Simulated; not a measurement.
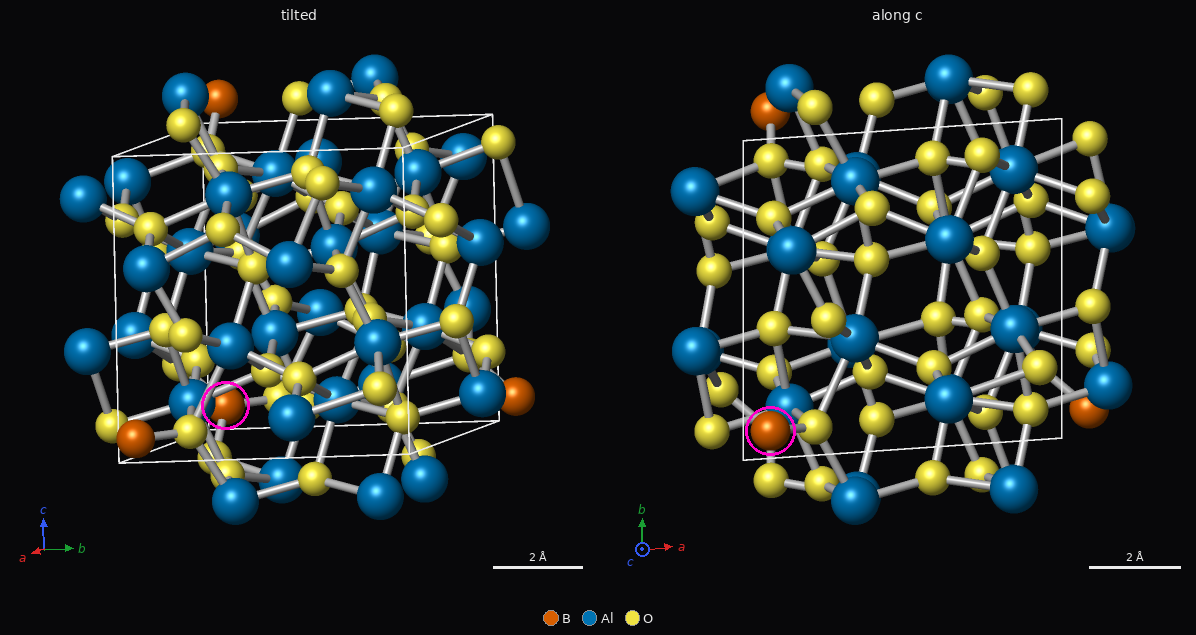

Crystal structure, ball-and-stick style, seen slightly off an axis and along the c axis. The parallelepiped is the simulation cell. The first bonded neighbours in the surrounding cells are also shown.

Lattice: a = 7.069 Å, b = 7.069 Å, c = 7.069 Å, α = 85.73°, β = 85.73°, γ = 85.73°.

Contacts drawn as bonds: Al–O up to 2.35 Å, B–O up to 1.74 Å (cut-off distances).

The composition is Al₁₅BO₂₄.

### Give the crystal system and centring.

Rhombohedral (trigonal R) lattice; the crystal system is trigonal.

### Describe the circled atom and its bonds.

It is the only boron atom in the cell, bonded to three O in a trigonal planar arrangement at about 1.4 Å.

### What are the neighbours of Al?

Each Al has six O in a distorted octahedral arrangement at about 1.8 to 2.2 Å.

### Describe the connectivity.

The bonds build a three-dimensional framework.

### How many bonds does each kind of atom form?

Coordination numbers from the bonds drawn: O 3 to 4 (mean 3.9).

The starting point was a structure listed in the Materials Project, repeated into a supercell with a point defect put in. The atoms were relaxed in a fixed cell with DFT PBE, scalar-relativistic, plane waves, PAW.

Run time: the PBE relaxation behind this (40 atoms in its input) needed 29 s of wall time on 8 threads of Arm Neoverse V1, with a peak memory of 0.79 GiB. Launch command: `dft run input.yaml --threads 8 --pin off --max-ram 16384MiB --backend cpu --events-out ev --progress --plain --runs-dir out`. The host was shared with other jobs. The program was a development build.
